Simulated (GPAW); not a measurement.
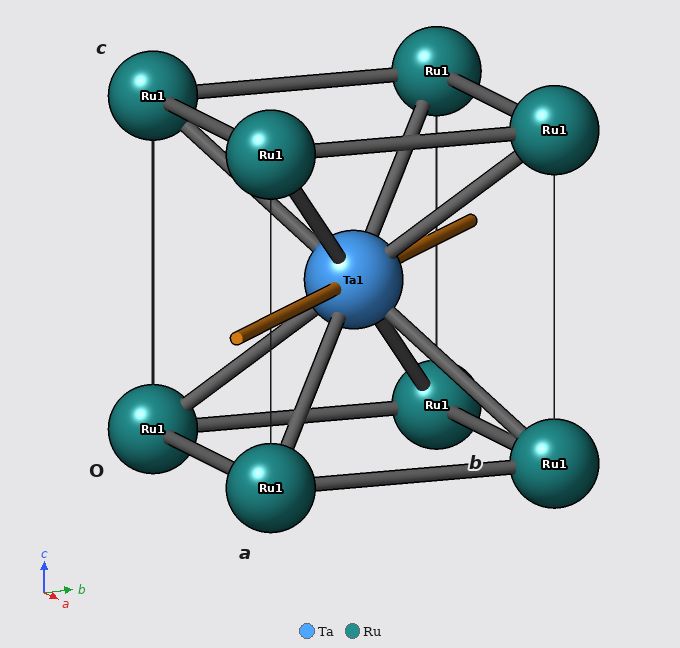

For TaRu, an entry of the Crystallography Open Database, as set up for an electronic-structure calculation: the coloured rod is the axis of a symmetry operation of the crystal. The drawing is computed from the coordinates (standard cell, symmetry found to 0.002 Å).

a = 3.053 Å, b = 3.053 Å, c = 3.389 Å, α = 90.00°, β = 90.00°, γ = 90.00°.

```csv
atom,x,y,z
Ta1,0.5000,0.5000,0.5000
Ru1,0.0000,0.0000,0.0000
```

Take the operation x, y, z → −y+1, −x+1, −z+1.

### What kind of operation is it, and where does it lie?

It is a 2-fold rotation, about the line along [−1 1 0] through (1/2, 1/2, 1/2).

### Onto which atom does it carry each atom (up to whole multiples of a, b and c)?

Ta1 → Ta1, Ru1 → Ru1.

### What is the crystal's space group?

P4/mmm, No. 123.

A run of the PBE single point behind this (2 atoms in its input) took 51 s of wall time on one thread of Intel Xeon Platinum 8488C (Sapphire Rapids). The host was shared with other jobs.
